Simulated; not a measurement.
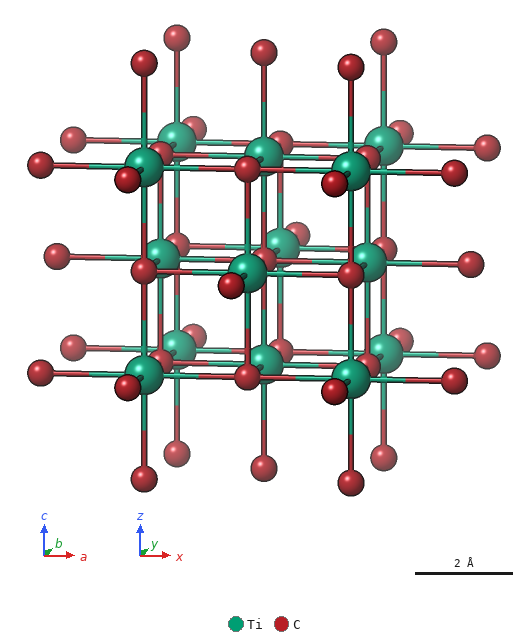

Solid TiC (Fm-3m): the ratio of the cell's length along z to its lengths across, counted as 1 for the reference, is changed at fixed volume (a tetragonal or Bain path), with the atoms kept at their fractional coordinates. x, y and z are the Cartesian axes of the input. The picture shows the reference cell. A ball-and-stick model of the conventional cell (4 times the calculation's cell), seen along the b axis, with a slight tilt. Lengths and directions refer to the drawn axes.

All numbers below come from DFT r2SCAN, scalar-relativistic, plane waves, PAW. Settings: plane-wave cutoff 500 eV; k-point mesh 26 × 26 × 26; occupations gaussian; smearing width 0.15 eV; no spin polarisation. Energies (free energies at the smearing named) are counted from the relaxed crystal.

```xyz
2
Lattice="0.0000 2.1640 2.1640 2.1640 0.0000 2.1640 2.1640 2.1640 0.0000" Properties=species:S:1:pos:R:3 pbc="T T T"
Ti    0.0000    0.0000    0.0000
C     2.1640    2.1640    2.1640
```

> Give the energy at each point (the relative ratio: 0.707, 0.850, 1.000, 1.200, 1.414).

```csv
axial ratio over its reference value,ΔE (meV/atom)
0.707,1564
0.850,275
1.000,0
1.200,248
1.414,903
```

Of the computed points the lowest is at the relative ratio 1.00, 0 meV/atom. At the ends of the scan the energy is 1564 meV/atom (0.707) and 903 meV/atom (1.414). The distortion takes the space group from Fm-3m to I4/mmm. At the relative ratio 1.414 the cell of the drawing goes a 4.328 → 3.856 Å, b 4.328 → 3.856 Å, c 4.328 → 5.452 Å.

Run times: 5 of the runs behind this (r2SCAN single point; inputs of 2 atoms) took 39 s to 2 min of wall time each (median 84 s), on one thread of Intel Xeon at 2.5 GHz (Skylake/Cascade Lake). Launch command: `dft run input.yaml --threads 1 --pin off --max-ram 2560MiB --backend cpu --events-out ev --progress --plain --runs-dir out`. The hosts were shared, and the program was a development build.
